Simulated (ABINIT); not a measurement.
**Electronic-structure run, with input and output: C (part 2 of 2)**

C (4 atoms in the cell); Kohn-Sham DFT of a periodic cell, LDA, JTH PAW LDA v2.0, no spin polarisation (ABINIT 10.8.3); cutoff 517.02 eV, 12×12×12 k-mesh, fermi-dirac of 0.05 eV. The structure derives from a Materials Project entry.

Geometry of the input (Å; fractional positions):
```
1.2332  0.7120  8.2826
-1.2332  0.7120  8.2826
0.0000  -1.4240  8.2826
C  0.0872  0.0872  0.0872
C  0.7539  0.7539  0.7539
C  0.2461  0.2461  0.2461
C  0.9128  0.9128  0.9128
```

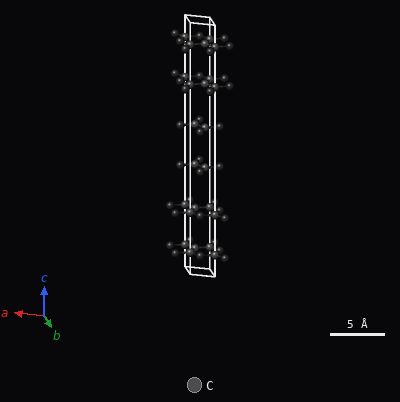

**Figure 1.** The input geometry (ball-and-stick view of the cell 3 times as large as that of the calculation, set on its symmetry axes, seen at an oblique angle; neighbours outside the cell are drawn fainter). An atom can appear more than once, as a periodic image.

The program's output, continued:
```
-Cartesian components of stress tensor (GPa)         [Pressure= -6.3954E+00 GPa]
- sigma(1 1)=  9.10546821E+00  sigma(3 2)=  3.54136711E-09
- sigma(2 2)=  9.10546826E+00  sigma(3 1)=  0.00000000E+00
- sigma(3 3)=  9.75407702E-01  sigma(2 1)=  0.00000000E+00

================================================================================
== DATASET  2 ==================================================================

--- !DatasetInfo
iteration_state: {dtset: 2, }
dimensions: {natom: 4, nkpt: 17, mband: 18, nsppol: 1, nspinor: 1, nspden: 1, mpw: 1191, }
cutoff_energies: {ecut:  19.0, pawecutdg:  38.0, }
electrons: {nelect:   1.60000000E+01, charge:   0.00000000E+00, occopt:   3.00000000E+00, tsmear:   1.83747000E-03, }
meta: {optdriver: 0, ionmov: 0, optcell: 0, iscf: -2, paral_kgb: 0, }
...

 mkfilename : getden/=0, take file _DEN from output of DATASET   1.

 Exchange-correlation functional for the present dataset will be:
  LDA: Perdew-Wang 92 LSD fit to Ceperley-Alder data - ixc=7
  J.P.Perdew and Y.Wang, PRB 45, 13244 (1992)

 Real(R)+Recip(G) space primitive vectors, cartesian coordinates (Bohr,Bohr^-1):
 R(1)=  2.3303878  1.3454500 15.6518741  G(1)=  0.2145566  0.1238743  0.0212967
 R(2)= -2.3303878  1.3454500 15.6518741  G(2)= -0.2145566  0.1238743  0.0212967
 R(3)=  0.0000000 -2.6909000 15.6518741  G(3)=  0.0000000 -0.2477486  0.0212967
 Unit cell volume ucvol=  2.9445122E+02 bohr^3
 Angles (23,13,12)=  1.68756378E+01  1.68756378E+01  1.68756378E+01 degrees

 Coarse grid specifications (used for wave-functions):

 getcut: wavevector=  0.0000  0.0000  0.0000  ngfft=  64  64  64
         ecut(hartree)=     19.000   => boxcut(ratio)=   2.05603

 Fine grid specifications (used for densities):

 getcut: wavevector=  0.0000  0.0000  0.0000  ngfft=  90  90  90
         ecut(hartree)=     38.000   => boxcut(ratio)=   2.04221
--------------------------------------------------------------------------------

================================================================================
 Non-SCF case, kpt    1 (  0.00000  0.00000  0.00000), residuals and eigenvalues=
  1.38E-12  4.65E-12  4.59E-12  7.65E-13  2.06E-12  4.55E-12  3.83E-12  2.25E-12
  2.25E-12  1.53E-12  5.77E-12  6.82E-12  2.98E-12  7.51E-12  1.47E-11  1.77E-07
  1.29E-07  2.87E-06
 -6.0109E-01 -5.9898E-01 -1.8327E-01 -1.5936E-01 -2.4461E-03 -2.4461E-03
 -2.3544E-03 -2.3544E-03  2.1163E-01  3.4404E-01  4.1260E-01  4.1260E-01
  4.1295E-01  4.1295E-01  5.0570E-01  5.2361E-01  5.2510E-01  5.7744E-01
 Non-SCF case, kpt    2 (  0.05000  0.00000  0.00000), residuals and eigenvalues=
  3.25E-12  9.80E-12  8.01E-12  9.02E-12  1.77E-12  4.38E-12  4.55E-12  7.32E-12
  1.03E-12  8.39E-12  7.36E-12  8.05E-12  4.88E-12  8.18E-12  5.86E-12  1.77E-07
  1.20E-07  6.37E-07
 -5.9893E-01 -5.9683E-01 -1.8063E-01 -1.5681E-01 -1.1132E-02 -1.1024E-02
 -7.1192E-03 -7.0251E-03  2.1451E-01  3.4643E-01  4.1380E-01  4.1394E-01
  4.2198E-01  4.2232E-01  5.0872E-01  5.1614E-01  5.1777E-01  5.8033E-01
 Non-SCF case, kpt    3 (  0.10000  0.00000  0.00000), residuals and eigenvalues=
  3.91E-12  1.19E-12  1.82E-12  4.93E-12  5.60E-12  1.84E-12  4.21E-12  2.40E-12
  3.52E-12  1.77E-12  5.41E-12  6.62E-12  4.33E-12  6.62E-12  4.25E-10  7.41E-12
  2.90E-12  2.72E-06
 -5.9244E-01 -5.9038E-01 -1.7272E-01 -1.4921E-01 -3.5406E-02 -3.5248E-02
 -1.9801E-02 -1.9700E-02  2.2315E-01  3.5356E-01  4.1534E-01  4.1561E-01
  4.4866E-01  4.4899E-01  4.9462E-01  4.9669E-01  5.1753E-01  5.9166E-01
 Non-SCF case, kpt    4 (  0.15000  0.00000  0.00000), residuals and eigenvalues=
  5.79E-12  8.58E-12  2.55E-12  1.02E-12  8.84E-13  1.16E-12  6.35E-12  2.24E-12
  2.11E-12  9.96E-13  2.93E-12  9.42E-12  3.92E-12  5.28E-12  6.95E-12  7.20E-12
  9.16E-12  1.71E-05
 -5.8166E-01 -5.7966E-01 -1.5963E-01 -1.3662E-01 -7.1168E-02 -7.0934E-02
 -3.7460E-02 -3.7350E-02  2.3755E-01  3.6522E-01  4.1453E-01  4.1505E-01
  4.6149E-01  4.6421E-01  4.8930E-01  4.8963E-01  5.3147E-01  6.1177E-01
 Non-SCF case, kpt    5 (  0.20000  0.00000  0.00000), residuals and eigenvalues=
  1.65E-12  4.36E-12  7.42E-12  2.95E-12  1.24E-12  1.09E-12  1.73E-12  2.68E-12
  4.09E-12  9.16E-12  7.09E-12  2.45E-12  6.78E-12  9.60E-12  3.79E-08  2.54E-08
  6.72E-11  3.85E-05
 -5.6663E-01 -5.6471E-01 -1.4147E-01 -1.1919E-01 -1.1413E-01 -1.1380E-01
 -5.7014E-02 -5.6898E-02  2.5769E-01  3.8002E-01  4.1072E-01  4.1118E-01
  4.2071E-01  4.2339E-01  5.4025E-01  5.4057E-01  5.5006E-01  6.3821E-01
 Non-SCF case, kpt    6 (  0.25000  0.00000  0.00000), residuals and eigenvalues=
  2.43E-12  2.62E-12  4.93E-12  8.47E-13  5.91E-12  2.08E-12  3.47E-12  1.34E-12
  5.33E-12  8.58E-12  2.17E-12  2.85E-12  8.38E-12  6.97E-12  3.05E-08  1.92E-06
  7.59E-06  1.73E-04
 -5.4742E-01 -5.4560E-01 -1.6089E-01 -1.6045E-01 -1.1850E-01 -9.7170E-02
 -7.6123E-02 -7.6002E-02  2.8350E-01  3.6621E-01  3.7623E-01  4.0359E-01
  4.0495E-01  4.0913E-01  5.7300E-01  5.9816E-01  5.9848E-01  6.6239E-01
 Non-SCF case, kpt    7 (  0.30000  0.00000  0.00000), residuals and eigenvalues=
  4.82E-12  2.18E-12  1.21E-12  8.10E-13  3.26E-12  3.60E-12  4.77E-12  3.20E-12
  2.91E-12  8.55E-12  4.24E-12  8.61E-12  7.46E-12  2.69E-12  2.57E-08  3.34E-06
  1.95E-04  5.45E-05
 -5.2414E-01 -5.2243E-01 -2.0902E-01 -2.0845E-01 -9.3212E-02 -9.3089E-02
 -9.1128E-02 -7.1019E-02  3.1436E-01  3.1653E-01  3.2727E-01  3.9787E-01
  3.9822E-01  4.3179E-01  5.9968E-01  6.5993E-01  6.6062E-01  6.7115E-01
 Non-SCF case, kpt    8 (  0.35000  0.00000  0.00000), residuals and eigenvalues=
  9.80E-13  1.81E-12  2.51E-12  6.68E-12  9.90E-13  1.86E-12  7.81E-12  2.02E-12
  9.32E-12  3.18E-12  4.48E-12  3.81E-12  7.88E-12  8.23E-12  1.28E-07  2.46E-06
  5.07E-05  5.79E-04
 -4.9694E-01 -4.9535E-01 -2.5679E-01 -2.5610E-01 -1.0728E-01 -1.0715E-01
 -6.0157E-02 -4.1600E-02  2.6494E-01  2.7689E-01  3.5174E-01  3.9182E-01
  3.9223E-01  4.6098E-01  6.2828E-01  6.4985E-01  6.9421E-01  7.2291E-01
 Non-SCF case, kpt    9 (  0.40000  0.00000  0.00000), residuals and eigenvalues=
  6.47E-12  4.86E-12  9.15E-13  3.31E-12  4.50E-12  5.24E-12  5.80E-12  3.45E-12
  1.43E-12  8.53E-12  7.61E-12  2.81E-12  2.97E-12  8.06E-12  3.03E-10  1.27E-09
  1.56E-07  5.13E-04
 -4.6612E-01 -4.6467E-01 -3.0290E-01 -3.0208E-01 -1.1769E-01 -1.1756E-01
 -2.7386E-02 -1.0834E-02  2.1626E-01  2.3060E-01  3.8374E-01  3.8704E-01
  3.9743E-01  4.9382E-01  6.0333E-01  6.4435E-01  6.7626E-01  7.4014E-01
 Non-SCF case, kpt   10 (  0.45000  0.00000  0.00000), residuals and eigenvalues=
  4.55E-12  2.15E-12  1.86E-12  1.82E-12  3.30E-12  8.24E-12  3.30E-12  8.81E-12
  7.66E-12  3.43E-12  5.03E-12  4.44E-12  6.48E-12  7.15E-12  9.57E-12  3.11E-11
  5.61E-07  2.00E-04
 -4.3262E-01 -4.3130E-01 -3.4581E-01 -3.4485E-01 -1.2407E-01 -1.2394E-01
  2.3641E-03  1.6373E-02  1.7671E-01  1.9344E-01  3.8266E-01  3.8398E-01
  4.4255E-01  5.2846E-01  5.4878E-01  6.1560E-01  6.9680E-01  7.3109E-01
 Non-SCF case, kpt   11 (  0.50000  0.00000  0.00000), residuals and eigenvalues=
  1.05E-12  6.55E-12  3.83E-12  8.51E-12  5.84E-12  1.54E-12  6.26E-12  7.19E-13
  3.24E-12  3.36E-12  7.41E-12  5.38E-12  3.76E-12  4.40E-12  6.13E-12  4.80E-12
  1.96E-05  2.16E-06
 -4.0729E-01 -4.0609E-01 -3.7426E-01 -3.7327E-01 -1.2621E-01 -1.2609E-01
  1.6304E-02  2.8575E-02  1.5962E-01  1.7766E-01  3.8172E-01  3.8293E-01
  4.9149E-01  4.9658E-01  5.5269E-01  5.9105E-01  7.1281E-01  7.2582E-01
 Non-SCF case, kpt   12 (  0.50000  0.02860 -0.02860), residuals and eigenvalues=
  3.21E-12  4.24E-12  1.97E-12  9.98E-13  1.63E-12  4.68E-12  3.03E-12  2.76E-12
  2.38E-12  1.21E-12  1.92E-12  7.91E-12  5.70E-12  8.61E-12  8.95E-12  2.61E-11
  4.08E-06  7.73E-06
 -4.0550E-01 -4.0430E-01 -3.7242E-01 -3.7143E-01 -1.3545E-01 -1.3530E-01
  1.8903E-02  3.1145E-02  1.5934E-01  1.7684E-01  3.9415E-01  3.9541E-01
  4.9336E-01  4.9895E-01  5.4698E-01  5.9187E-01  7.0565E-01  7.0615E-01
 Non-SCF case, kpt   13 (  0.50000  0.05720 -0.05720), residuals and eigenvalues=
  5.62E-12  4.73E-12  8.88E-13  2.07E-12  6.92E-13  3.65E-12  6.14E-12  5.94E-12
  6.80E-12  8.86E-12  4.26E-12  7.98E-12  2.61E-12  1.86E-12  5.42E-12  1.10E-11
  9.43E-09  5.33E-06
 -4.0011E-01 -3.9894E-01 -3.6699E-01 -3.6601E-01 -1.6047E-01 -1.6027E-01
  2.6685E-02  3.8838E-02  1.5792E-01  1.7384E-01  4.2841E-01  4.2988E-01
  4.9871E-01  5.0593E-01  5.3036E-01  5.9173E-01  6.6746E-01  6.9119E-01
 Non-SCF case, kpt   14 (  0.50000  0.08580 -0.08580), residuals and eigenvalues=
  1.46E-12  1.65E-12  6.70E-12  4.19E-12  8.76E-12  7.45E-13  4.67E-12  2.85E-12
  4.23E-12  4.05E-12  4.25E-12  6.54E-12  9.01E-12  3.27E-12  6.96E-12  8.71E-12
  3.54E-09  2.69E-06
 -3.9115E-01 -3.9002E-01 -3.5832E-01 -3.5738E-01 -1.9539E-01 -1.9512E-01
  3.9611E-02  5.1614E-02  1.5366E-01  1.6712E-01  4.7700E-01  4.7932E-01
  5.0618E-01  5.0650E-01  5.1797E-01  5.8050E-01  6.4553E-01  6.7523E-01
 Non-SCF case, kpt   15 (  0.50000  0.11440 -0.11440), residuals and eigenvalues=
  1.31E-12  9.93E-12  1.80E-12  4.02E-12  5.31E-12  5.27E-12  4.15E-12  4.75E-12
  2.46E-12  4.07E-12  3.16E-12  4.88E-12  2.79E-12  5.93E-12  2.78E-12  2.22E-11
  1.31E-07  1.82E-06
 -3.7863E-01 -3.7755E-01 -3.4757E-01 -3.4667E-01 -2.3402E-01 -2.3368E-01
  5.7607E-02  6.9393E-02  1.4396E-01  1.5456E-01  4.8151E-01  5.1266E-01
  5.2918E-01  5.3383E-01  5.3700E-01  5.6334E-01  6.4837E-01  6.6008E-01
 Non-SCF case, kpt   16 (  0.50000  0.14299 -0.14299), residuals and eigenvalues=
  2.29E-12  7.62E-13  1.34E-12  3.98E-12  8.11E-13  8.97E-13  2.99E-12  2.43E-12
  1.60E-12  2.87E-12  4.40E-12  3.95E-12  3.78E-12  3.91E-12  5.44E-10  9.85E-10
  3.32E-07  3.82E-07
 -3.6257E-01 -3.6155E-01 -3.3944E-01 -3.3863E-01 -2.6819E-01 -2.6774E-01
  8.0558E-02  9.2046E-02  1.2640E-01  1.3450E-01  4.6645E-01  5.1141E-01
  5.4817E-01  5.5174E-01  5.8123E-01  5.8926E-01  6.4513E-01  6.6098E-01
 Non-SCF case, kpt   17 (  0.50000  0.17159 -0.17159), residuals and eigenvalues=
  3.09E-12  5.80E-12  1.48E-12  8.86E-13  1.26E-12  1.31E-12  3.11E-12  1.96E-12
  9.32E-12  3.84E-12  2.36E-12  6.14E-12  1.00E-11  2.45E-12  7.34E-10  3.10E-09
  2.48E-07  9.60E-06
 -3.5041E-01 -3.4977E-01 -3.4302E-01 -3.4206E-01 -2.7940E-01 -2.7877E-01
  1.0032E-01  1.0636E-01  1.0891E-01  1.1956E-01  4.6299E-01  5.0615E-01
  5.5830E-01  5.6199E-01  5.9386E-01  6.0483E-01  6.2999E-01  6.6162E-01

--- !ResultsGS
iteration_state: {dtset: 2, }
comment   : Summary of ground state results
lattice_vectors:
- [  2.3303878,   1.3454500,  15.6518741, ]
- [ -2.3303878,   1.3454500,  15.6518741, ]
- [  0.0000000,  -2.6909000,  15.6518741, ]
lattice_lengths: [  15.88150,   15.88150,   15.88150, ]
lattice_angles: [ 16.876,  16.876,  16.876, ] # degrees, (23, 13, 12)
lattice_volume:   2.9445122E+02
convergence: {deltae:  0.000E+00, res2:  0.000E+00, residm:  9.996E-12, diffor:  0.000E+00, }
etotal    :  -2.30501418E+01
entropy   :   0.00000000E+00
fermie    :   1.08780620E-01
cartesian_stress_tensor: null
pressure_GPa: null
xred      :
- [  8.7173E-02,   8.7173E-02,   8.7173E-02,  C]
- [  7.5385E-01,   7.5385E-01,   7.5385E-01,  C]
- [  2.4615E-01,   2.4615E-01,   2.4615E-01,  C]
- [  9.1283E-01,   9.1283E-01,   9.1283E-01,  C]
cartesian_forces: null
force_length_stats: {min: null, max: null, mean: null, }
...

 Integrated electronic density in atomic spheres:
 ------------------------------------------------
 Atom  Sphere_radius  Integrated_density
    1        1.50737          2.72998649
    2        1.50737          2.72914984
    3        1.50737          2.72914984
    4        1.50737          2.72998649

================================================================================

 ----iterations are completed or convergence reached----

 Mean square residual over all n,k,spin=   42.184E-13; max=  99.957E-13
 reduced coordinates (array xred) for    4 atoms
       0.087173080000      0.087173080000      0.087173080000
       0.753850060000      0.753850060000      0.753850060000
       0.246149940000      0.246149940000      0.246149940000
       0.912826920000      0.912826920000      0.912826920000

 cartesian coordinates (angstrom) at end:
    1     -0.00000000000000    -0.00000000007326     2.16606320517038
    2     -0.00000000000000    -0.00000000063355    18.73154966167859
    3      0.00000000000000    -0.00000000020687     6.11629562691711
    4     -0.00000000000000    -0.00000000076715    22.68178208342533
 length scales= 15.881502034900 15.881502034900 15.881502034900 bohr
              =  8.404128946077  8.404128946077  8.404128946077 angstroms
 Eigenvalues (   eV  ) for nkpt=  17  k points:
 kpt#   1, nband= 18, wtk=  1.00000, kpt=  0.0000  0.0000  0.0000 (reduced coord)
 -16.35662  -16.29918   -4.98700   -4.33628   -0.06656   -0.06656   -0.06407   -0.06407
   5.75870    9.36181   11.22753   11.22753   11.23695   11.23695   13.76073   14.24828
  14.28879   15.71292
 kpt#   2, nband= 18, wtk=  1.00000, kpt=  0.0500  0.0000  0.0000 (reduced coord)
 -16.29771  -16.24059   -4.91510   -4.26708   -0.30293   -0.29998   -0.19372   -0.19116
   5.83702    9.42691   11.26003   11.26398   11.48260   11.49192   13.84301   14.04479
  14.08920   15.79151
 kpt#   3, nband= 18, wtk=  1.00000, kpt=  0.1000  0.0000  0.0000 (reduced coord)
 -16.12122  -16.06507   -4.70000   -4.06015   -0.96344   -0.95915   -0.53883   -0.53606
   6.07215    9.62094   11.30194   11.30921   12.20857   12.21771   13.45927   13.51561
  14.08268   16.09978
 kpt#   4, nband= 18, wtk=  1.00000, kpt=  0.1500  0.0000  0.0000 (reduced coord)
 -15.82785  -15.77330   -4.34363   -3.71755   -1.93657   -1.93020   -1.01934   -1.01635
   6.46412    9.93809   11.27993   11.29395   12.55790   12.63181   13.31466   13.32362
  14.46211   16.64710
 kpt#   5, nband= 18, wtk=  1.00000, kpt=  0.2000  0.0000  0.0000 (reduced coord)
 -15.41887  -15.36648   -3.84970   -3.24327   -3.10567   -3.09669   -1.55144   -1.54827
   7.01218   10.34081   11.17623   11.18881   11.44798   11.52103   14.70105   14.70975
  14.96801   17.36665
 kpt#   6, nband= 18, wtk=  1.00000, kpt=  0.2500  0.0000  0.0000 (reduced coord)
 -14.89616  -14.84646   -4.37809   -4.36615   -3.22460   -2.64414   -2.07140   -2.06812
   7.71429    9.96502   10.23764   10.98233   11.01923   11.13297   15.59207   16.27676
  16.28550   18.02457
 kpt#   7, nband= 18, wtk=  1.00000, kpt=  0.3000  0.0000  0.0000 (reduced coord)
 -14.26254  -14.21596   -5.68759   -5.67234   -2.53642   -2.53307   -2.47973   -1.93251
   8.55404    8.61311    8.90550   10.82659   10.83602   11.74953   16.31804   17.95756
  17.97650   18.26287
 kpt#   8, nband= 18, wtk=  1.00000, kpt=  0.3500  0.0000  0.0000 (reduced coord)
 -13.52237  -13.47924   -6.98753   -6.96873   -2.91913   -2.91573   -1.63695   -1.13199
   7.20935    7.53451    9.57141   10.66190   10.67302   12.54378   17.09646   17.68338
  18.89043   19.67130
 kpt#   9, nband= 18, wtk=  1.00000, kpt=  0.4000  0.0000  0.0000 (reduced coord)
 -12.68377  -12.64433   -8.24240   -8.21989   -3.20242   -3.19899   -0.74522   -0.29479
   5.88487    6.27485   10.44204   10.53180   10.81463   13.43759   16.41757   17.53353
  18.40195   20.14019
 kpt#  10, nband= 18, wtk=  1.00000, kpt=  0.4500  0.0000  0.0000 (reduced coord)
 -11.77209  -11.73638   -9.40984   -9.38382   -3.37601   -3.37259    0.06433    0.44555
   4.80848    5.26382   10.41277   10.44857   12.04230   14.38008   14.93303   16.75141
  18.96103   19.89404
 kpt#  11, nband= 18, wtk=  1.00000, kpt=  0.5000  0.0000  0.0000 (reduced coord)
 -11.08297  -11.05024  -10.18423  -10.15722   -3.43446   -3.43101    0.44365    0.77756
   4.34343    4.83440   10.38704   10.42003   13.37420   13.51255   15.03956   16.08334
  19.39648   19.75053
 kpt#  12, nband= 18, wtk=  1.00000, kpt=  0.5000  0.0286 -0.0286 (reduced coord)
 -11.03413  -11.00160  -10.13410  -10.10723   -3.68577   -3.68178    0.51437    0.84749
   4.33575    4.81205   10.72531   10.75970   13.42507   13.57709   14.88415   16.10563
  19.20179   19.21544
 kpt#  13, nband= 18, wtk=  1.00000, kpt=  0.5000  0.0572 -0.0572 (reduced coord)
 -10.88768  -10.85577   -9.98618   -9.95976   -4.36653   -4.36112    0.72614    1.05685
   4.29719    4.73032   11.65759   11.69771   13.57062   13.76703   14.43172   16.10166
  18.16238   18.80821
 kpt#  14, nband= 18, wtk=  1.00000, kpt=  0.5000  0.0858 -0.0858 (reduced coord)
 -10.64387  -10.61295   -9.75035   -9.72469   -5.31685   -5.30961    1.07787    1.40448
   4.18127    4.54752   12.97980   13.04299   13.77379   13.78260   14.09457   15.79621
  17.56576   18.37408
 kpt#  15, nband= 18, wtk=  1.00000, kpt=  0.5000  0.1144 -0.1144 (reduced coord)
 -10.30312  -10.27355   -9.45776   -9.43329   -6.36793   -6.35864    1.56756    1.88827
   3.91728    4.20587   13.10259   13.95008   14.39964   14.52629   14.61241   15.32913
  17.64314   17.96165
 kpt#  16, nband= 18, wtk=  1.00000, kpt=  0.5000  0.1430 -0.1430 (reduced coord)
  -9.86616   -9.83823   -9.23673   -9.21473   -7.29783   -7.28554    2.19208    2.50469
   3.43965    3.65995   12.69281   13.91631   14.91640   15.01361   15.81613   16.03446
  17.55479   17.98628
 kpt#  17, nband= 18, wtk=  1.00000, kpt=  0.5000  0.1716 -0.1716 (reduced coord)
  -9.53502   -9.51763   -9.33407   -9.30802   -7.60288   -7.58576    2.72975    2.89417
   2.96351    3.25338   12.59852   13.77303   15.19201   15.29249   16.15962   16.45818
  17.14290   18.00361

== END DATASET(S) ==============================================================
================================================================================

 -outvars: echo values of variables after computation  --------
            acell      1.5881502035E+01  1.5881502035E+01  1.5881502035E+01 Bohr
           etotal1    -2.3050141838E+01
            fcart1     3.1607383011E-20 -8.9422928605E-20  1.7505619512E-04
                      -6.8062541319E-21  5.9870137798E-21  1.8316980361E-05
                       6.8062541319E-21 -5.9870137798E-21 -1.8316980361E-05
                      -3.1607383011E-20  8.9422928605E-20 -1.7505619512E-04
            rprim      1.4673598000E-01  8.4718057500E-02  9.8554117260E-01
                      -1.4673598000E-01  8.4718057500E-02  9.8554117260E-01
                       0.0000000000E+00 -1.6943611510E-01  9.8554117260E-01
           strten1     3.0948857400E-04  3.0948857564E-04  3.3153433927E-05
                       1.2036862157E-13  0.0000000000E+00  0.0000000000E+00
           xangst     -2.7545974538E-18 -7.3261394707E-11  2.1660632052E+00
                      -2.3194352894E-17 -6.3354551568E-10  1.8731549662E+01
                       2.8306542504E-17 -2.0686759245E-10  6.1162956269E+00
                      -5.8422179527E-17 -7.6715171048E-10  2.2681782083E+01
             xred      8.7173080000E-02  8.7173080000E-02  8.7173080000E-02
                       7.5385006000E-01  7.5385006000E-01  7.5385006000E-01
                       2.4614994000E-01  2.4614994000E-01  2.4614994000E-01
                       9.1282692000E-01  9.1282692000E-01  9.1282692000E-01
 Calculation completed.
```

Run time: the LDA band structure behind this (4 atoms in its input) took 9.1 min (wall time) on one thread of Arm Neoverse V2. The command was `abinit run.abi > log 2>&1`. The host was shared with other jobs.
